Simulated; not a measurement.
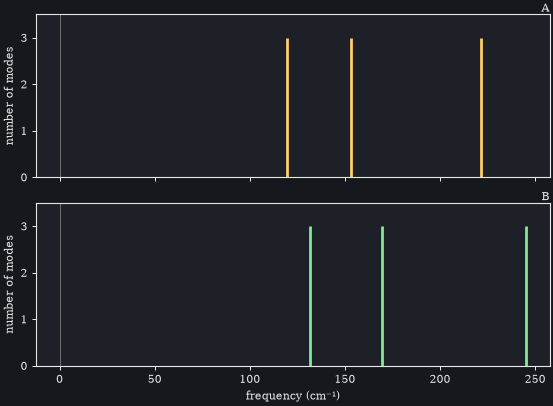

The figure compares two calculations of the zone-centre optical phonon frequencies (the three acoustic modes are left out). The first is for ScPt₃, space group Pm-3m (No. 221).

Cell as given: a = 3.926 Å, b = 3.926 Å, c = 3.926 Å, α = 90.00°, β = 90.00°, γ = 90.00°; 4 atoms.

How it was computed, with an electronic-structure code: harmonic phonon frequencies at the zone centre with atoms at rest in the given cell, without the long-range term of polar modes, the three translations left out, imaginary frequencies are negative; plane waves with PAW datasets, Γ-centred k mesh. Level: PBEsol, no spin polarisation.

wave cutoff 420 eV; k mesh 12×12×12; occupations Fermi–Dirac; smearing width 0.15 eV; pressure 5 GPa; phonon method linear response.

In the second, the cell is expanded by 4.2 % in volume, to 15.76 Å³/atom. The second calculation uses k mesh 10×10×10.

Q: Which of A and B is the second calculation, and what did the change do?

A: A. The highest mode falls from 245.3 to 221.8 cm⁻¹ (−10 %) and the lowest optical mode falls from 131.8 to 119.7 cm⁻¹ (−9.2 %). The shift of the highest mode amounts to a Grüneisen parameter of 2.47.

For both, limits of the calculation: metal sensitive to the k mesh.

Run times: of two timed runs behind this (PBEsol phonon), the shorter took 4.6 min of wall time and the longer 10 min, on one thread of Arm Neoverse V1. Launch command: `dft run input.yaml --threads 1 --pin off --max-ram 3072MiB --backend cpu --events-out ev --progress --plain --runs-dir out`. The hosts were shared, so the times are rough. The program was a development build.
